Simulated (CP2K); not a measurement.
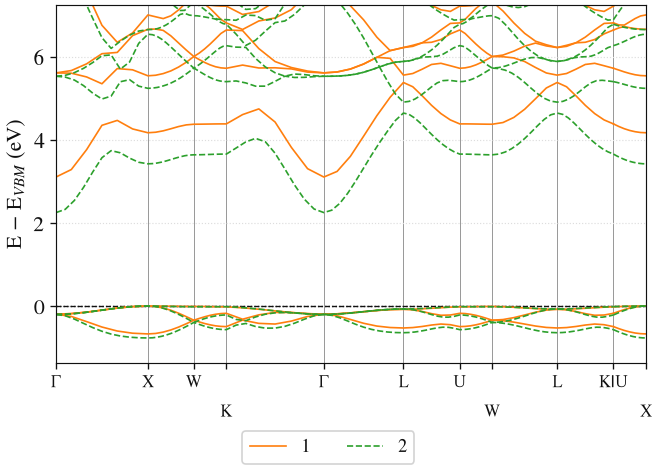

Band structures of antifluorite-type K2S, space group Fm-3m, 3 atoms in the primitive cell (cubic a = 7.414 Å), by two methods on the same cell. Each is counted from its own valence-band top.

Which curve is which? The methods: TB-mBJ, PBEsol.

1 is TB-mBJ; 2 is PBEsol. TB-mBJ gives a gap of 3.11 eV along the path and PBEsol gives a gap of 2.25 eV along the path.

Settings. TB-mBJ: POTENTIAL_UZH K GTH-PBE-q9, S GTH-PBE-q6; TZVP-MOLOPT-PBE-GTH basis, no spin polarisation, no spin-orbit coupling, 6×6×6 k mesh, Fermi-Dirac smearing of 0.026 eV (CP2K 2026.2). PBEsol: POTENTIAL_UZH K GTH-PBE-q9, S GTH-PBE-q6; TZVP-MOLOPT-PBE-GTH basis, no spin polarisation, no spin-orbit coupling, 6×6×6 k mesh, Fermi-Dirac smearing of 0.05 eV (CP2K).

The potentials were made for another functional. The basis of atomic orbitals isn't converged, which shifts gaps and empty levels. The cell is a database's computed one. TB-mBJ: this is a model potential without an energy functional, so only levels have meaning. LDA, GGA and most meta-GGA functionals understate gaps.

Wall-clock times with 3 atoms in the input: PBEsol band structure, 55 s on one thread of Intel Xeon 6975P-C (Granite Rapids); TB-mBJ band structure, 1.8 min on one thread of Arm Neoverse V1. Launch command: `OMP_NUM_THREADS=1 cp2k.psmp -i k2s_bands.inp -o k2s_bands.out`. This isn't a like-for-like benchmark. The hosts were shared with other jobs.
